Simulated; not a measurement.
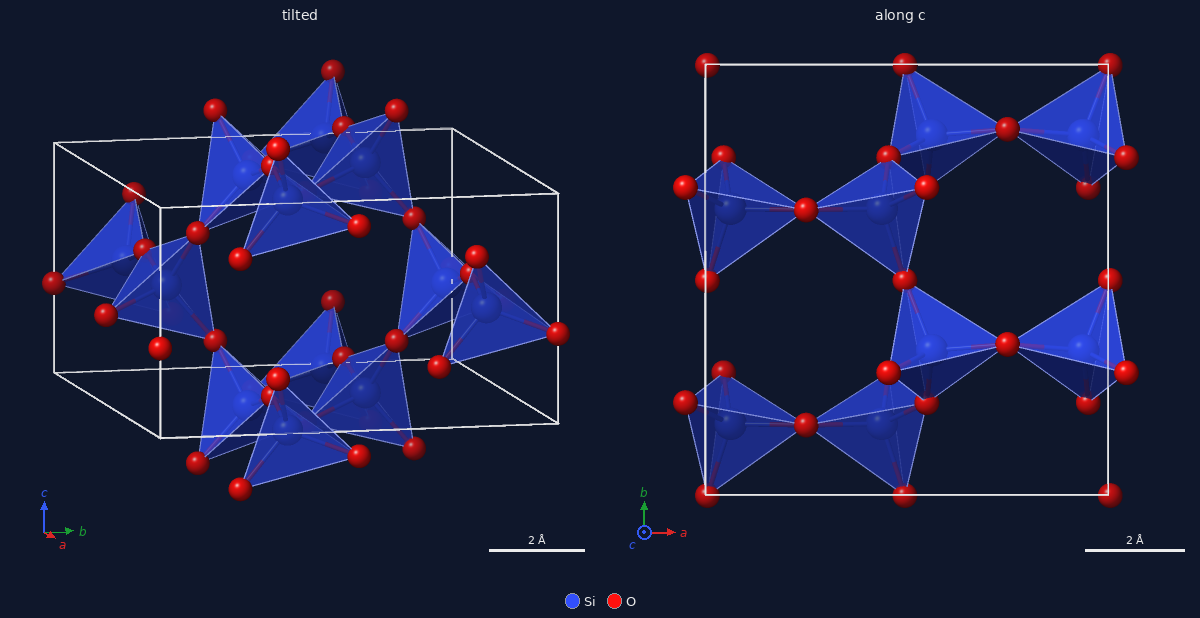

A polyhedral rendering, viewed slightly off an axis and along the c axis. The drawn cell (a repeat of the simulation cell) is outlined; an atom on or near a face, edge or corner is repeated at each equivalent position. Some neighbours outside the box are added.

SiO2, a = 8.17 Å, b = 8.73 Å, c = 4.93 Å, α = 90.74°, β = 90.00°, γ = 90.00°.

Level of theory and settings: unnamed code, DFT LDA, scalar-relativistic, plane waves, PAW, a basis cut at 420 eV, k-points about 0.25 Å⁻¹ apart, Gaussian smearing of 0.02 eV, no spin polarisation.

Predict the gap.

Answer. An insulator at this level, with a gap of 5.69 eV.

Under what pressure is the structure?

Answer. The computed pressure is 0.5 GPa (compressed: it would expand).

The starting point was a structure listed in the Materials Project. Later steps of the study changed the cell or its atoms. The program was used for an electronic-structure calculation on it.

Cost: the run behind this (12 atoms in its input, 3 SCF iterations) took 33 s (wall time) on 2 threads of Intel Xeon 6975P-C (Granite Rapids), with a peak memory of 0.61 GiB. The host was shared, and the program was a development build.
